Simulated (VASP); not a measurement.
# A series of single points on GaSe

System: GaSe (4 atoms in the cell).
Method: Kohn-Sham DFT of a periodic cell, PBEsol, VASP PAW PBE potentials, recommended, no spin polarisation (VASP 6.6.1).

The 7 runs differ only in the geometry, by an even scaling of the cell at fixed fractional positions. The structure derives from a Materials Project entry.

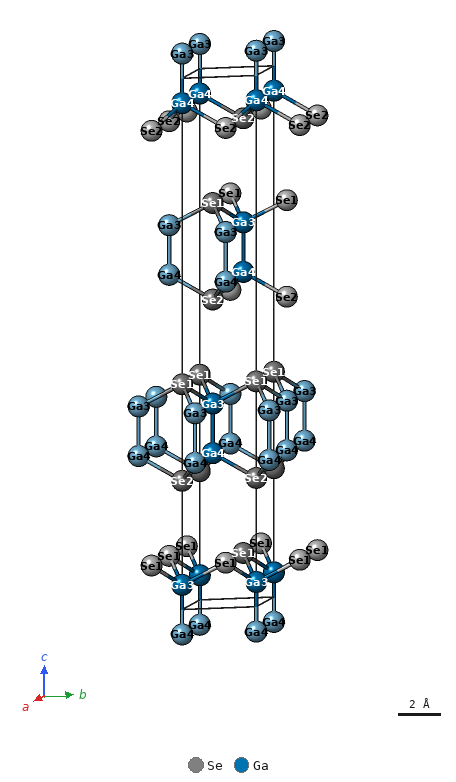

Figure 1. The structure of run 4 (ball-and-stick view of the cell 3 times as large as that of the calculation, set on its symmetry axes, seen slightly off an axis; neighbours outside the cell are drawn fainter; atoms are numbered from 1 in the order of the input). An atom can appear more than once, as a periodic image.

### INCAR of run 4
```
SYSTEM = GaSe
PREC = Accurate
ENCUT = 520
EDIFF = 1E-7
ISMEAR = -1
SIGMA = 0.05
LREAL = .FALSE.
LASPH = .TRUE.
NELM = 80
ALGO = Normal
ISIF = 2
LWAVE = .FALSE.
LCHARG = .FALSE.
GGA = PS
NBANDS = 27
```

### KPOINTS of run 4
```
Automatic mesh
0
G
  8 8 8
  0 0 0
```

### POSCAR of run 4
```
GaSe
1.0
    1.8870902652      1.0895120726      8.7046986292
   -1.8870902652      1.0895120726      8.7046986292
    0.0000000000     -2.1790241452      8.7046986292
Se Ga
2 2
Direct
    0.5759746700      0.5759746700      0.5759746700
    0.7576723700      0.7576723700      0.7576723700
    0.9535395200      0.9535395200      0.9535395200
    0.0468134400      0.0468134400      0.0468134400
```

Command:
```bash
cat potpaw_PBE.64/Se/POTCAR potpaw_PBE.64/Ga_d/POTCAR > POTCAR
mpirun -np 1 vasp_std > vasp.out
```

Lattice vectors (Å) and fractional positions of run 4:
```
   1.887090    1.089512    8.704699
  -1.887090    1.089512    8.704699
   0.000000   -2.179024    8.704699
Se  0.575975  0.575975  0.575975
Se  0.757672  0.757672  0.757672
Ga  0.953540  0.953540  0.953540
Ga  0.046813  0.046813  0.046813
```

Run 3 differs from it as follows:
```diff
-    1.8870902652      1.0895120726      8.7046986292
-   -1.8870902652      1.0895120726      8.7046986292
-    0.0000000000     -2.1790241452      8.7046986292
+    1.8744248482      1.0821996907      8.6462760727
+   -1.8744248482      1.0821996907      8.6462760727
+    0.0000000000     -2.1643993814      8.6462760727
```

### Results, with one run withheld

| run | volume per atom (Å³) | free energy per atom, from the lowest run given (meV) | pressure (GPa) | gap on the mesh (eV) |
| --- | --- | --- | --- | --- |
| 1 | 25.235 | 12.89 | 3.22 | 1.52 |
| 2 | 25.772 | 4.41 | 1.85 | 1.42 |
| 3 | 26.308 | ? | ? | ? |
| 4 | 26.845 | 0.00 | −0.46 | 1.25 |
| 5 | 27.382 | 3.19 | −1.44 | 1.17 |
| 6 | 27.919 | 9.48 | −2.31 | 1.09 |
| 7 | 28.456 | 18.52 | −3.08 | 1.02 |

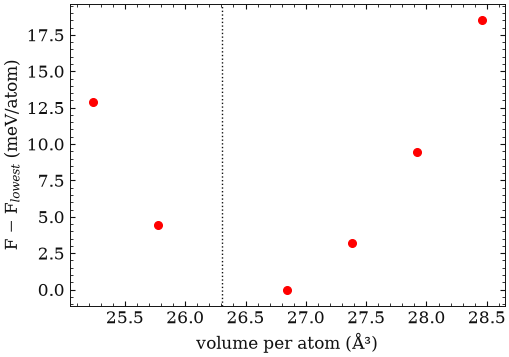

Figure 2. Free energy per atom of the runs given; the dotted line marks run 3.

Fit the runs given and predict run 3.

A cubic polynomial in V^(−2/3) (the Birch–Murnaghan form), fitted to the 6 runs given, misses them by under 0.01 meV per atom. With x = V^(−2/3) − 0.11140 Å⁻², it reads F = 0.15827 − 1244.9 x + 7.9213e+05 x² + 2.1576e+06 x³ (meV per atom). At run 3 it gives 0.27 meV per atom, and the run itself gives 0.27. The slope of the fit gives a pressure −dF/dV of 0.64 GPa there, and the run prints 0.63 GPa. The fit has its minimum at 26.614 Å³ per atom, where V d²F/dV² gives 53.7 GPa. Cell shape and fractional positions are held, so this is the stiffness under even scaling; the relaxed bulk modulus wasn't computed and can be far lower in a crystal of layers, chains or molecules like this one. The gap on the mesh goes, without turning, from 1.52 eV in run 1 to 1.02 eV in run 7; run 3 has 1.33 eV. These are gaps of this functional on this mesh, which can miss the band edges; they aren't the measured gap.

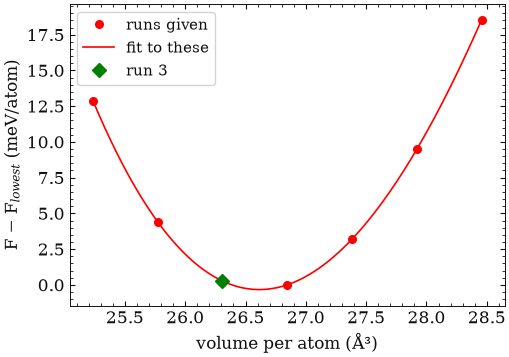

Figure 3. The fit and the withheld run.

### OSZICAR and lines of OUTCAR (run 3)
```
N       E                     dE             d eps       ncg     rms          rms(c)
DAV:   1     0.286061717743E+03    0.28606E+03   -0.17981E+04  3548   0.189E+03
DAV:   2     0.215024273791E+02   -0.26456E+03   -0.25492E+03  3853   0.448E+02
DAV:   3    -0.154937255157E+02   -0.36996E+02   -0.36458E+02  4422   0.133E+02
DAV:   4    -0.168968512647E+02   -0.14031E+01   -0.13987E+01  4065   0.273E+01
DAV:   5    -0.169283052895E+02   -0.31454E-01   -0.31427E-01  4284   0.387E+00    0.531E+00
DAV:   6    -0.166701093598E+02    0.25820E+00   -0.37697E-01  5077   0.123E+01    0.319E+00
DAV:   7    -0.166078309505E+02    0.62278E-01   -0.23500E-01  4245   0.357E+00    0.601E-01
DAV:   8    -0.166089719207E+02   -0.11410E-02   -0.33973E-02  3914   0.205E+00    0.300E-01
DAV:   9    -0.166095487002E+02   -0.57678E-03   -0.32063E-03  4045   0.617E-01    0.793E-02
DAV:  10    -0.166096084951E+02   -0.59795E-04   -0.63921E-04  4088   0.275E-01    0.320E-02
DAV:  11    -0.166096998328E+02   -0.91338E-04   -0.16745E-04  3817   0.246E-01    0.187E-02
DAV:  12    -0.166097159322E+02   -0.16099E-04   -0.33084E-05  4147   0.170E-01    0.135E-02
DAV:  13    -0.166097214287E+02   -0.54965E-05   -0.13911E-05  4027   0.370E-02    0.542E-03
DAV:  14    -0.166097226430E+02   -0.12143E-05   -0.31214E-06  4030   0.369E-02    0.116E-03
DAV:  15    -0.166097227483E+02   -0.10532E-06   -0.41423E-07  4050   0.230E-02    0.574E-04
DAV:  16    -0.166097228041E+02   -0.55708E-07   -0.24298E-07  3236   0.733E-03
   1 F= -.16609723E+02 E0= -.16609723E+02  d E =-.252565E-07
[... from OUTCAR:]
  free energy    TOTEN  =       -16.60972280 eV
  energy without entropy =      -16.60972278  energy(sigma->0) =      -16.60972279
 E-fermi :   3.0629     XC(G=0):  -8.9541     alpha+bet : -8.2492
  free  energy   TOTEN  =       -16.6097228041 eV
  energy  without entropy=      -16.6097227788  energy(sigma->0) =      -16.60972279
```

Wall times with 4 atoms in the input: PBEsol equation of state (6 runs), 10 to 14 min each; PBEsol single point, 12 min. They ran on one MPI rank of Intel Xeon 6975P-C (Granite Rapids). This isn't a like-for-like benchmark. The hosts were shared, so the times are rough.
